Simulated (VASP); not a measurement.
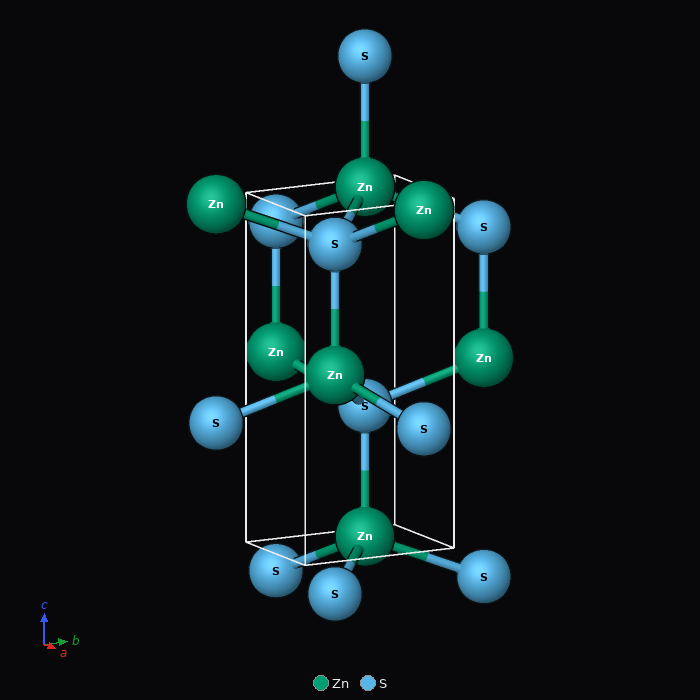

ZnS (space group P6_3mc, No. 186): the end point of a relaxation with VASP 6.6.1, VASP Kohn-Sham DFT of a periodic cell, PBEsol with D4, VASP PAW PBE potentials, recommended.

Bonds are taken as S–Zn below 2.6 Å; no other contact counts. Atoms with one bond or none are removed and atoms with two bonds are replaced by edges, until no such atom is left.

> What kind of net remains, and which atoms are its nodes?

A uninodal 4-connected, three-periodic net: Zn and S are 4-connected nodes.

> Which named net is it?

It is the lon net, known from lonsdaleite, wurtzite and tridymite.

> Is the net interpenetrated?

It is a single net, without interpenetration.

> Give the first five terms of the coordination sequence (nodes one, two, three … edges away).

Zn and S: 4, 12, 25, 44, 67.

The simplified net, drawn on the atoms' positions. Nodes are coloured by element. Edges to nodes outside the piece are drawn as stubs.

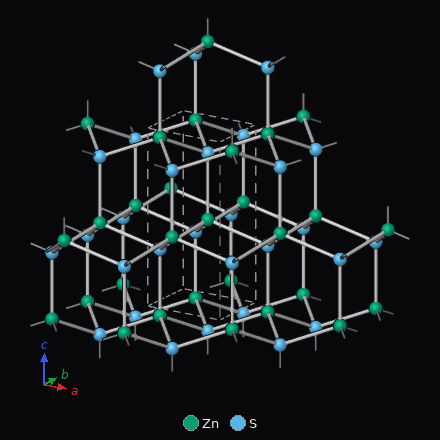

The PBEsol+D4 cell relaxation behind this (4 atoms in its input) took 3.1 min on one MPI rank of Intel Xeon 6975P-C (Granite Rapids). The command was `mpirun -np 1 vasp_std > vasp.out`. The host was shared with other jobs.
